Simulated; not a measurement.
Cell and atoms:

```yaml
crystal:
  lattice:
    - [4.22300, 0.00000, 0.00000]
    - [-2.11150, 3.65723, 0.00000]
    - [0.00000, 0.00000, 4.13700]
  atoms:
    - { symbol: Gd, position: [0.00000, 0.00000, 0.00000] }
    - { symbol: Ga, position: [0.33333, 0.66667, 0.50000] }
    - { symbol: Ga, position: [0.66667, 0.33333, 0.50000] }
```

**Describe what this structure looks like.**

Its composition is GdGa₂. The lattice is primitive hexagonal and the space group P6/mmm (No. 191). In terms of structure types, this is AlB₂ type. One cell contains 1 Gd, 2 Ga, 3 atoms in all. Gd bonds to twelve Ga at 3.20 Å. The neighbours of Ga are six Gd and three Ga (3.20 Å to Gd, 2.44 Å to Ga). The bonds build a three-dimensional framework.

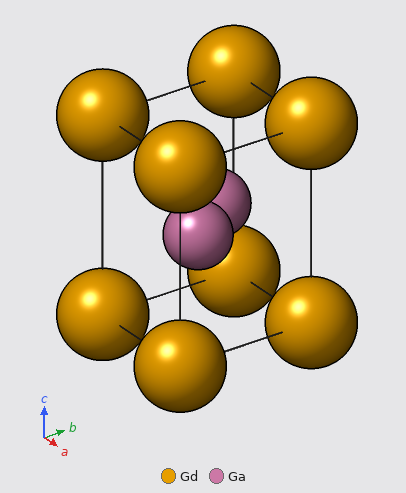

Spheres-only representation of a periodic structure, projected slightly off an axis. Thin lines show the conventional unit cell, with boundary atoms drawn in all their periodic places.

Provenance: a structure as deposited in the Crystallography Open Database. Earlier steps of the study may have refined or changed the cell and positions. A calculation with the program used it as input.

Timing: the run behind this (6 atoms in its input) needed 40 s on 2 threads (processor not recorded). The program was a development build.
